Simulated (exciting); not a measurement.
**Energy of Os along an even scaling of the cell**

System: Os (P6₃/mmc, 2 atoms in the cell).
Method: Kohn-Sham DFT of a periodic cell, PBEsol, all-electron LAPW+lo, shipped species files, no spin polarisation (exciting sodium).

The 7 runs differ only in the geometry, by an even scaling of the cell at fixed fractional positions. The structure derives from an entry of the Crystallography Open Database.

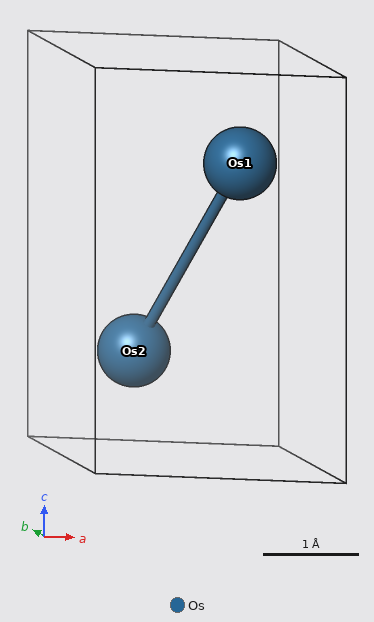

Figure 1. The structure of run 4 (ball-and-stick view of the cell of the calculation, seen slightly off an axis; atoms are numbered from 1 in the order of the input). An atom can appear more than once, as a periodic image.

## Input of run 4
```
<input>
  <title>Os</title>
  <structure speciespath="./" tshift="false">
    <crystal scale="1">
      <basevect>5.166700197339 0.000000000000 0.000000000000</basevect>
      <basevect>-2.583350098670 4.474493624658 0.000000000000</basevect>
      <basevect>0.000000000000 0.000000000000 8.163049940546</basevect>
    </crystal>
    <species speciesfile="Os.xml" rmt="2.3">
      <atom coord="0.666666666700 0.333333333300 0.750000000000"/>
      <atom coord="0.333333333300 0.666666666700 0.250000000000"/>
    </species>
  </structure>
  <groundstate do="fromscratch" ngridk="11 11 6" rgkmax="9" gmaxvr="14" lmaxapw="10" lmaxmat="10" lmaxvr="8" xctype="GGA_PBE_SOL" stype="Fermi Dirac" swidth="0.00183747" nempty="18" ValenceRelativity="iora*" epsengy="1e-05" epspot="1e-05" maxscl="60" tforce="true" outputlevel="normal"/>
</input>
```

Command:
```bash
OMP_NUM_THREADS=1 exciting_smp
```

Run 5 has the same physical settings and fractional positions; its lattice vectors (Å) are:
```
   2.752207    0.000000    0.000000
  -1.376104    2.383481    0.000000
   0.000000    0.000000    4.348308
```

## Results, with one run withheld

```csv
run,volume per atom (Å³),"free energy per atom, from the lowest run given (meV)"
1,13.143,66.37
2,13.423,26.59
3,13.703,5.01
4,13.982,0.00
5,14.262,?
6,14.542,32.83
7,14.821,67.72
```

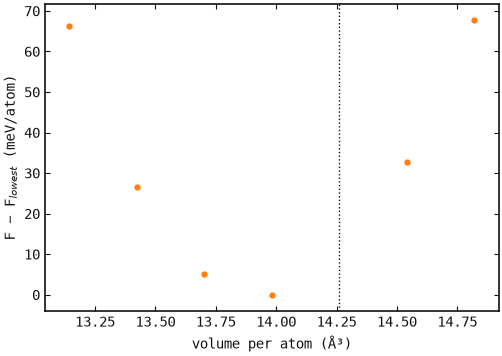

Figure 2. Free energy per atom of the runs given; the dotted line marks run 5.

Estimate the energy of run 5 from the others.

A cubic polynomial in V^(−2/3) (the Birch–Murnaghan form), fitted to the 6 runs given, misses them by at most 0.04 meV per atom. With x = V^(−2/3) − 0.17285 Å⁻², it reads F = −0.18813 + 422.24 x + 1.4091e+06 x² + 1.1293e+06 x³ (meV per atom). At run 5 it gives 9.74 meV per atom, and the run itself gives 10.00. The fit has its minimum at 13.934 Å³ per atom, where V d²F/dV² gives 429 GPa. Cell shape and fractional positions are held, so this is the stiffness under even scaling; the relaxed bulk modulus wasn't computed.

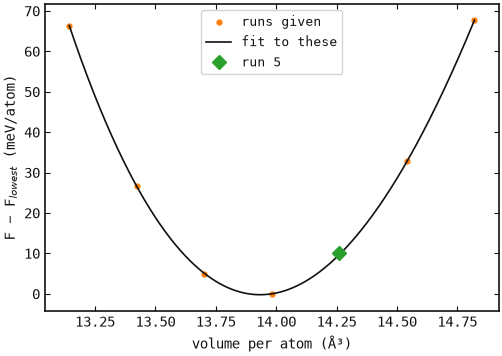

Figure 3. The fit and the withheld run.

## Some lines of the output (run 5)
```
[...]
 DOS at Fermi energy (states/Ha/cell)       :        42.61163207
 Absolute change in total energy   (target) :  0.921885E-04  ( 0.100000E-04)
 Total energy                               :    -34554.08045463
 Fermi energy                               :         0.59609487
 DOS at Fermi energy (states/Ha/cell)       :        42.61161680
 Absolute change in total energy   (target) :  0.197675E-04  ( 0.100000E-04)
 Total energy                               :    -34554.08045637
 DOS at Fermi energy (states/Ha/cell)       :        42.61162224
 Absolute change in total energy   (target) :  0.174190E-05  ( 0.100000E-04)
 Total energy                               :    -34554.08045846
 DOS at Fermi energy (states/Ha/cell)       :        42.61162365
 Absolute change in total energy   (target) :  0.208805E-05  ( 0.100000E-04)
 Total energy                               :    -34554.08045775
 DOS at Fermi energy (states/Ha/cell)       :        42.61162325
```

Notes: Spin–orbit coupling is left out, which matters for Os.

Wall-clock times with 2 atoms in the input: PBEsol equation of state (6 runs), 87 s to 1.7 min each; PBEsol single point, 1.8 min. They ran on one thread of Arm Neoverse V2. This isn't a like-for-like benchmark. The hosts were shared, so the times are rough.
